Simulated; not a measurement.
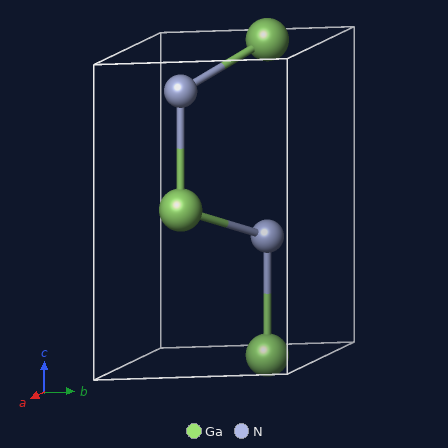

System: GaN, space group P6_3mc (No. 186). The picture shows the conventional cell.

Structure:
```xyz
4
Lattice="3.2184 0.0000 0.0000 -1.6092 2.7872 0.0000 0.0000 0.0000 5.2432" Properties=species:S:1:pos:R:3 pbc="T T T"
Ga    1.6092    0.9291    2.6169
Ga    0.0000    1.8581    5.2385
N     1.6092    0.9291    4.5925
N     0.0000    1.8581    1.9709
```

Input of one of the runs behind the figure:
```
crystal:
  lattice:
    - [3.1723610068, 0.0, 0.0]
    - [-1.5861805034, 2.7473452219, 0.0]
    - [0.0, 0.0, 5.1679644412]
  atoms:
    - { symbol: Ga, position: [0.6666666667, 0.3333333333, 0.499154399] }
    - { symbol: Ga, position: [0.3333333333, 0.6666666667, 0.999154399] }
    - { symbol: "N", position: [0.6666666667, 0.3333333333, 0.875845601] }
    - { symbol: "N", position: [0.3333333333, 0.6666666667, 0.375845601] }
basis:
  ecutwfc: 420
kpoints:
  mp_grid: { grid: [12, 12, 6] }
hamiltonian:
  xc: pbe
scf:
  occupations: { method: gaussian, width: 0.02 }
output:
  forces: true
  stress: true
  eigenvalues: true
relax:
  adjacent_minimum: "off"
  f_tol: 0.008
  max_steps: 50
  cell: { stress_tol: 0.08, p_target: 8.0 }
```

Run as:
```bash
dft run input.yaml --threads 1 --pin off --max-ram 2560MiB --backend cpu --events-out ev --progress --plain --runs-dir out
```

Calculation: volume, enthalpy and cell of a crystal along a series of hydrostatic pressures at zero temperature, keeping its symmetry; changes are against the given cell; the k mesh follows the cell and the gap; plane waves with PAW datasets, Γ-centred k mesh. Level: PBE, no spin polarisation.

wave cutoff 420 eV; occupations Gaussian; k mesh at zero pressure 12×12×6; smearing width at zero pressure 0.02 eV.

Describe the result: the volume change and band gap against applied pressure. The applied pressure takes the values −3, 0, 3, 8, 15, 30, 60 GPa.

The volume change falls from 1.85 % at applied pressure −3 GPa to −19.50 % at 60 GPa. The band gap stays open and runs from 1.588 eV at applied pressure −3 GPa to 3.131 eV at 60 GPa.

| applied pressure (GPa) | volume change (%) | band gap (eV) |
| --- | --- | --- |
| −3 | 1.85 | 1.588 |
| 0 | 0.00 | 1.710 |
| 3 | −1.70 | 1.824 |
| 8 | −4.14 | 1.991 |
| 15 | −7.13 | 2.200 |
| 30 | −12.25 | 2.574 |
| 60 | −19.50 | 3.131 |

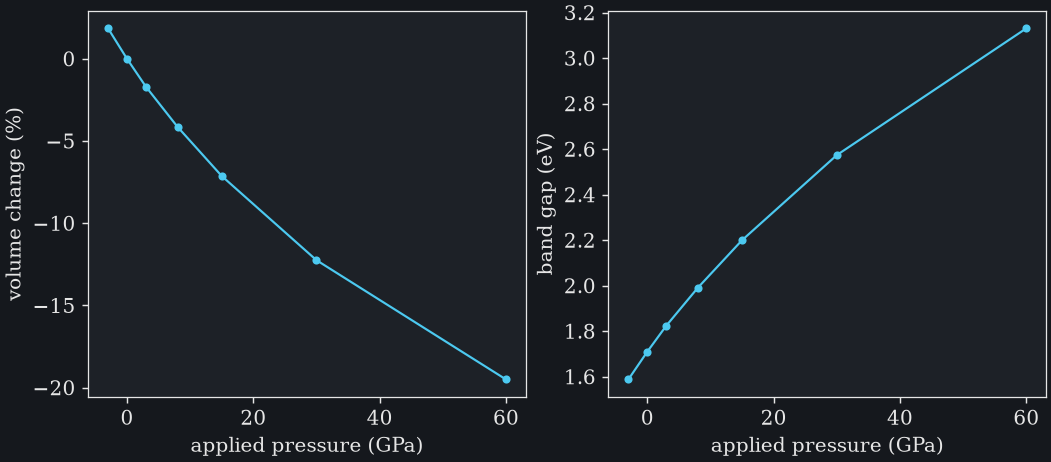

Cost: 7 timed runs behind this (inputs of 4 atoms) took 22 to 63 s of wall time each (median 26 s), on one thread of Arm Neoverse V1 or Arm Neoverse V2. For example: PBE cell relaxation, 63 s. The hosts were shared with other jobs. The program was a development build.
